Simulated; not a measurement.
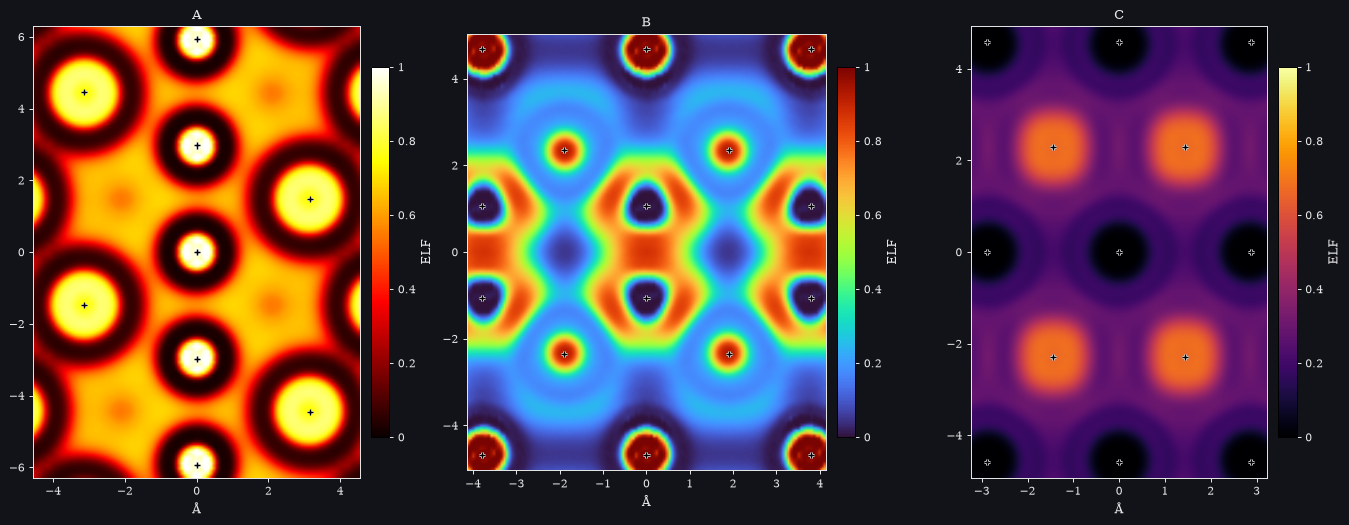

The electron localisation function of 3 systems, each on a plane through atoms (crosses mark nuclei in the plane).

These are results of an electronic-structure code, DFT PBEsol, scalar-relativistic, plane waves, PAW, not measurements.

System 1: LiCu$_{2}$P$_{2}$, the (100) plane of the conventional cell. Space group I4/mmm; changed on purpose from its base cell (volume × 0.97, shape and atoms relaxed); computed pressure about 3 GPa in this cell; computed without spin polarisation.

```xyz
10
Lattice="3.7913 0.0000 0.0000 0.0000 3.7913 0.0000 0.0000 0.0000 9.3800" Properties=species:S:1:pos:R:3 pbc="T T T"
Li    0.0000    0.0000    0.0000
Li    1.8956    1.8956    4.6900
Cu    0.0000    1.8956    2.3450
Cu    1.8956    0.0000    7.0350
Cu    1.8956    0.0000    2.3450
Cu    0.0000    1.8956    7.0350
P     0.0000    0.0000    3.6294
P     1.8956    1.8956    8.3194
P     0.0000    0.0000    5.7506
P     1.8956    1.8956    1.0606
```

System 2: ZnPt, the (011̄) plane of the conventional cell. Space group P4/mmm; changed on purpose from its base cell (volume × 1.06, shape and atoms relaxed); computed pressure about −10 GPa in this cell.

```
CELL_PARAMETERS angstrom
2.88506 0.00000 0.00000
0.00000 2.88506 0.00000
0.00000 0.00000 3.55349
ATOMIC_POSITIONS crystal
Zn 0.50000 0.50000 0.50000
Pt 0.00000 0.00000 0.00000
```

System 3: Li$_{2}$Ca, the (101) plane of the conventional cell. Space group Fd-3m; changed on purpose from its base cell (volume × 0.91).

**Which map belongs to which system?**

Panel A is system 3, Li$_{2}$Ca: the plane holds Li and Ca. Li–Li (2.97 Å): the ELF reaches about 0.55 near the midpoint. Panel B is system 1, LiCu$_{2}$P$_{2}$: the plane holds Li, Cu and P. P–P (2.12 Å): the ELF peaks at about 0.85 between the atoms. Panel C is system 2, ZnPt: the plane holds Zn and Pt. Zn–Pt (2.71 Å): the ELF is about 0.30 at the midpoint; no shared electron pair shows on this line.

Wall time of the runs: PBEsol single point (6 atoms), 7.3 s; PBEsol fixed-volume relaxation (2 runs, 2 to 5 atoms), 25 s to 2.5 min each. They ran on one thread of Arm Neoverse V1. Launch command: `dft run input.yaml --threads 1 --pin off --max-ram 2560MiB --backend cpu --events-out ev --progress --plain --runs-dir out`. Each time covers all that its run computed. The hosts were shared, so the times are rough. The program was a development build.
